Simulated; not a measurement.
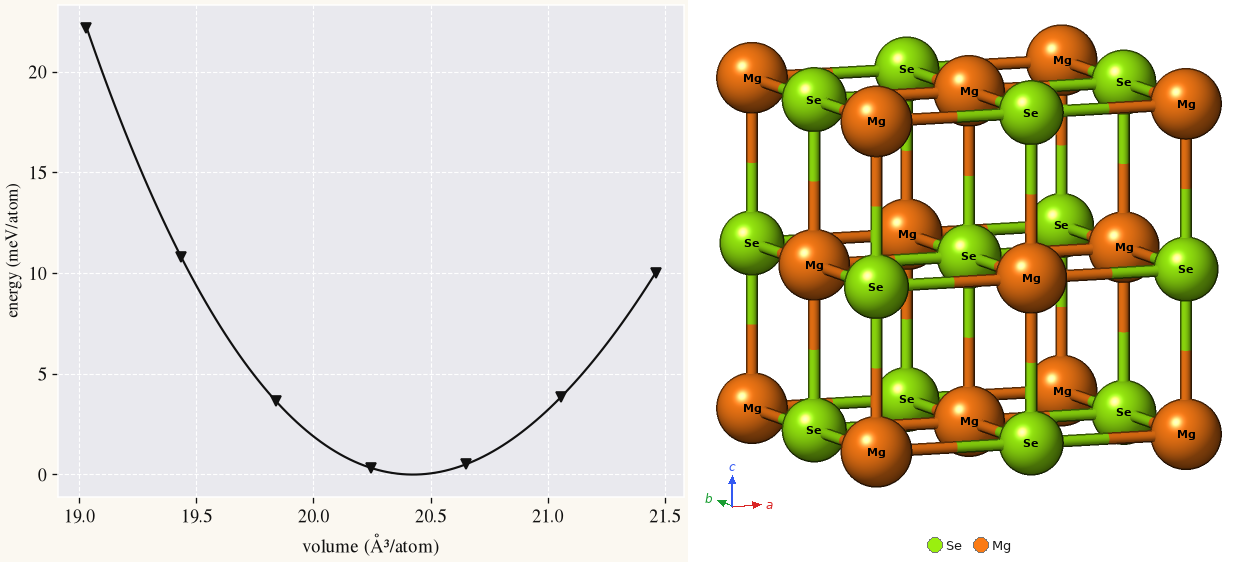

The picture above shows the energy against volume for MgSe, space group Fm-3m (No. 225). The conventional cell is drawn beside the plot.

Starting cell:
```xyz
2
Lattice="0.0000 2.7255 2.7255 2.7255 0.0000 2.7255 2.7255 2.7255 0.0000" Properties=species:S:1:pos:R:3 pbc="T T T"
Se    2.7255    2.7255    2.7255
Mg    0.0000    0.0000    0.0000
```

Calculation: plane-wave DFT, no spin polarisation; energies at scaled volumes of the given cell, shape and fractions fixed, counted from the fit's minimum, third-order Birch-Murnaghan fit. Level: PBE0.

```
       setting        value
        k mesh        6×6×6
   occupations  Fermi–Dirac
smearing width      0.05 eV
    potentials   built-in PAW
   wave cutoff       420 eV
density cutoff      1680 eV
```

This calculation gives: equilibrium volume 20.43 Å³/atom and bulk modulus 66.4 GPa.

Now Se is replaced by S on all its sites, which gives MgS in the same structure. How do these quantities change?

The equilibrium volume falls from 20.43 to 17.52 Å³/atom (−14 %) and the bulk modulus rises from 66.4 to 80.2 GPa (+21 %).

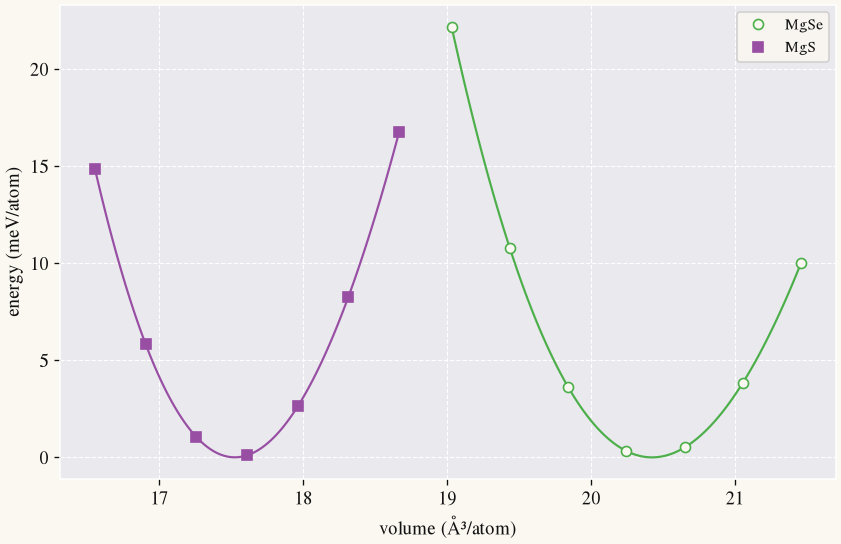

The two results together.

V0 and the bulk modulus come from third-order Birch–Murnaghan fits.

Time and hardware: of two timed runs behind this (PBE0 equation of state; inputs of 2 atoms), the shorter took 70 s of wall time and the longer 83 s, on 2 threads of AMD EPYC 7R13 (Zen 3). The hosts were shared, and the program was a development build.
